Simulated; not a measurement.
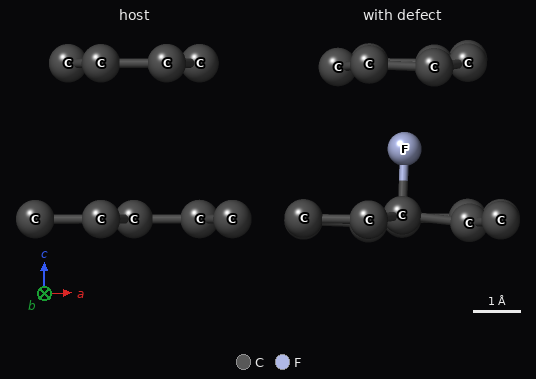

Left: perfect C. Right: the same region with one point defect, after relaxing the atoms in a supercell of 8 sites. Style: ball-and-stick. Shown: the atoms within 3.2 Å of one point, in a slice 5.0 Å thick across the line of sight, along the b axis.

Theory: DFT PBE+D3(BJ), scalar-relativistic, plane waves, PAW. (plane-wave cutoff 420 eV; k-point mesh 4 × 4 × 4; occupations gaussian; smearing width 0.01 eV; mesh shifted by (0.5, 0.5, 0.5); collinear spin) The cell is small and the k-mesh coarse, so the numbers are rough. The axes drawn are those of the host's conventional cell.

### Which defect is it?

An extra fluorine atom is put between the host's atoms (an interstitial).

The charge state of the cell is 0.

### What does the relaxation do around it?

The F atom starts with 7 C at 1.90 to 2.21 Å around its place and ends with 1 C at 1.44 Å. Of the host's atoms, a carbon atom moves furthest from its site, by 0.10 Å. The F atom itself moves about 0.38 Å from where it was put, the exact value depending on how a shift of the host is counted. Relaxing the atoms from the host's sites lowers the energy by 1.26 eV. At a tolerance of 0.02 Å the relaxed supercell has space group P1.

Wall-clock times, where recorded: PBE+D3(BJ) single point (8 atoms), 0.52 s; PBE+D3(BJ) relaxation (9 atoms), 64 s. They ran on 4 threads of Arm Neoverse V2. Launch command: `dft run input.yaml --threads 4 --pin off --max-ram 8192MiB --backend cpu --events-out ev --progress --plain --runs-dir out`. This isn't a like-for-like benchmark. The machines were shared with other jobs. The program was a development build.
